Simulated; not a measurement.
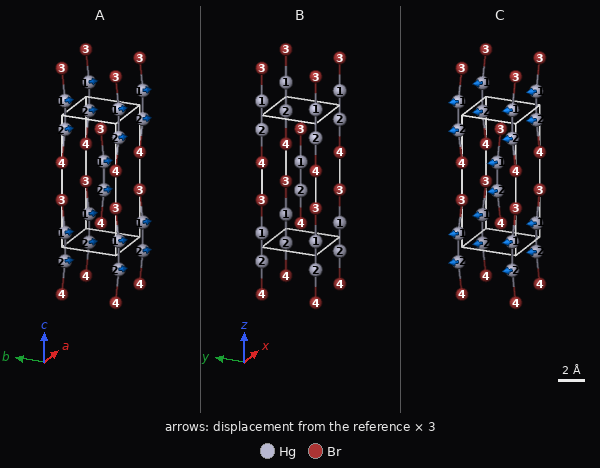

Energy scan for solid HgBr (I4/mmm), in which the whole Hg sublattice is shifted rigidly, along Cartesian [1 -1 0], all else fixed. The picture is a ball-and-stick view of the conventional cell (2 times the calculation's cell), seen from a free direction. Blue arrows: displacements from the reference. Lengths and directions refer to the drawn axes.

These are results of an electronic-structure code, DFT r2SCAN, scalar-relativistic, plane waves, PAW, not measurements. Settings: plane-wave cutoff 500 eV; k-point mesh 8 × 8 × 8; occupations gaussian; smearing width 0.05 eV; no spin polarisation. Energies (free energies at the smearing named) are counted from the cell as listed in its source, which wasn't relaxed.

Question: Order these geometries by energy, lowest first.

Answer: Lowest first: B (the displacement 0.00 Å, 0.0 meV/cell), A (the displacement 0.2625 Å, 50.8 meV/cell), C (the displacement −0.30 Å, 68.1 meV/cell). Over the whole scan: of the computed points the lowest is at the displacement 0.00 Å, 0.0 meV/cell. At the ends of the scan the energy is 68.1 meV/cell (−0.30 Å) and 68.1 meV/cell (0.30 Å). A fit over the points gives a curvature at zero of about 1.4 eV/Å² per cell. The well is symmetric. The distortion takes the space group from I4/mmm to Fmm2.

Time and hardware: 9 of the runs behind this (r2SCAN single point; inputs of 4 atoms) needed 33 to 99 s of wall time each (median 72 s), on one thread of Arm Neoverse V1. Launch command: `dft run input.yaml --threads 1 --pin off --max-ram 2560MiB --backend cpu --events-out ev --progress --plain --runs-dir out`. The hosts were shared, so the times are rough. The program was a development build.
